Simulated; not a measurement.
A periodic structure is given below.

```cif
data_structure
_symmetry_space_group_name_H-M 'P 1'
_symmetry_Int_Tables_number 1
_cell_length_a 4.3428
_cell_length_b 5.7659
_cell_length_c 25.7164
_cell_angle_alpha 90.000
_cell_angle_beta 90.000
_cell_angle_gamma 90.074
_cell_volume 643.95
loop_
_atom_site_label
_atom_site_type_symbol
_atom_site_fract_x
_atom_site_fract_y
_atom_site_fract_z
_atom_site_occupancy
Bi1 Bi 0.99090 0.51534 0.29501 1
Bi2 Bi 0.49145 0.96799 0.32795 1
Pd1 Pd 0.49082 0.46221 0.36467 1
Pd2 Pd 0.99124 0.78042 0.38900 1
Bi3 Bi 0.99065 0.25999 0.41959 1
Bi4 Bi 0.49111 0.73569 0.46152 1
Bi5 Bi 0.49039 0.23979 0.53848 1
Bi6 Bi 0.99085 0.71548 0.58041 1
Pd3 Pd 0.99026 0.19506 0.61100 1
Pd4 Pd 0.49068 0.51327 0.63533 1
Bi7 Bi 0.49005 0.00748 0.67205 1
Bi8 Bi 0.99060 0.46013 0.70499 1
```

### What does this file describe?

Composition: Bi$_{2}$Pd. In the cell are 8 Bi, 4 Pd, which makes 4 formula units. Pd bonds to seven Bi and two Pd (2.83 to 3.10 Å to Bi, 2.91 Å to Pd). The contacts within bonding distance build Bi2Pd layers parallel to (001).

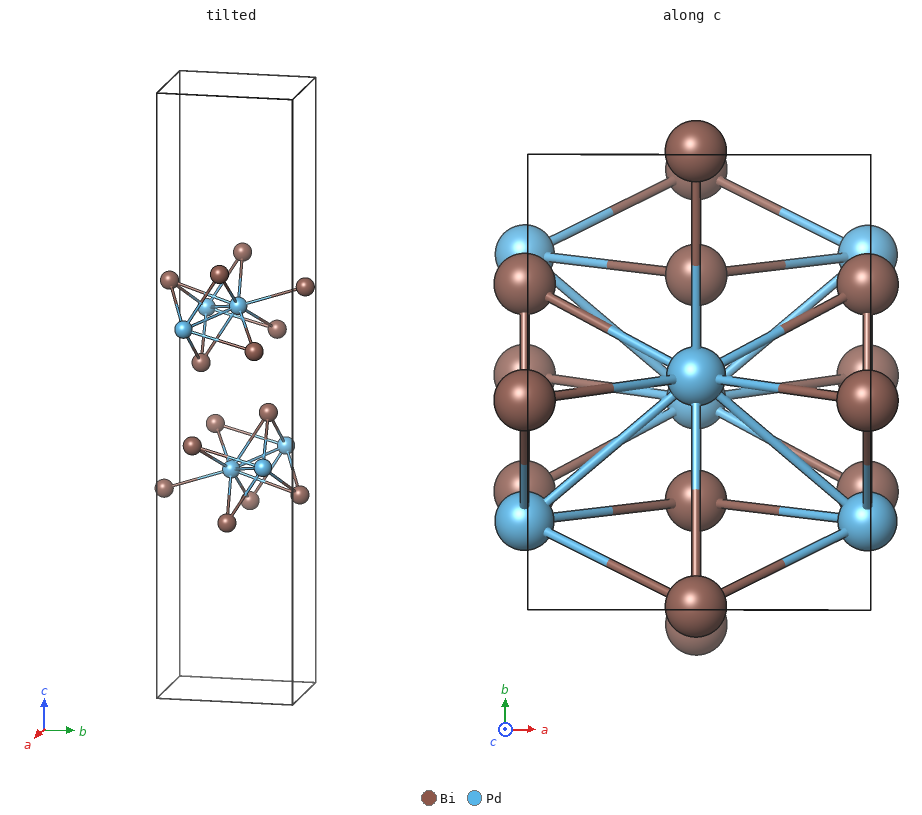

Crystal structure, ball-and-stick style, seen slightly off an axis and along the c axis. The simulation cell is drawn as a box.

The cell started as a structure based on an entry of the Materials Project, from which, or from its relaxed cell, a slab was cut. The atoms were relaxed in a fixed cell with DFT PBE, scalar-relativistic, plane waves, PAW.

Run time: the PBE relaxation behind this (12 atoms in its input) took 9.2 min of wall time on 4 threads of Arm Neoverse V1, with a peak memory of 2.6 GiB. The command was `dft run input.yaml --threads 4 --pin off --max-ram 10240MiB --backend cpu --events-out ev --progress --plain --runs-dir out`. The host was shared, and the program was a development build.
